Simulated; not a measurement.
```cif
data_structure
_symmetry_space_group_name_H-M 'P 1'
_symmetry_Int_Tables_number 1
_cell_length_a 3.1224
_cell_length_b 4.3475
_cell_length_c 4.4060
_cell_angle_alpha 90.000
_cell_angle_beta 90.506
_cell_angle_gamma 90.000
_cell_volume 59.81
loop_
_atom_site_label
_atom_site_type_symbol
_atom_site_fract_x
_atom_site_fract_y
_atom_site_fract_z
_atom_site_occupancy
Sb1 Sb 0.98861 0.75000 0.75883 1
Sb2 Sb 0.01139 0.25000 0.24117 1
```

Space group P2_1/m. No gap opens at this level; semilocal functionals can close small gaps. Spin-orbit coupling, left out here, splits and shifts the levels of such heavy elements, by tenths of an eV up to several eV. The cell comes from a database of computed structures, not from a measurement.

Computed with DFT PBE, scalar-relativistic, plane waves, PAW.

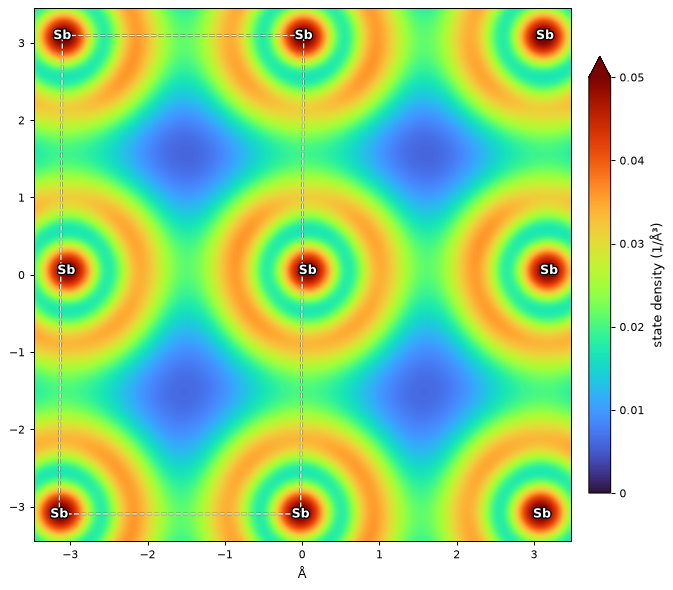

Sb. Density of the Kohn–Sham states from 0.0 to +1.2 eV about the Fermi level (the empty states just over the Fermi level), scaled to one electron a cell: a map on the (011) plane of the conventional cell.

The plotted fields are those of the smooth pseudo-waves, so they aren't physical inside the PAW spheres.

Q: Describe these states.

A: Projected on a minimal set of atomic orbitals (Löwdin), they are Sb 5p (90 %) and Sb 5s (10 %).

Time and hardware: of two timed runs behind this (inputs of 2 atoms), the shorter took 29 s of wall time and the longer 46 s, on one thread of Arm Neoverse N1. Launch command: `dft run input.yaml --threads 1 --pin off --max-ram 2560MiB --backend cpu --events-out ev --progress --plain --runs-dir out`. The hosts were shared, and the program was a development build.
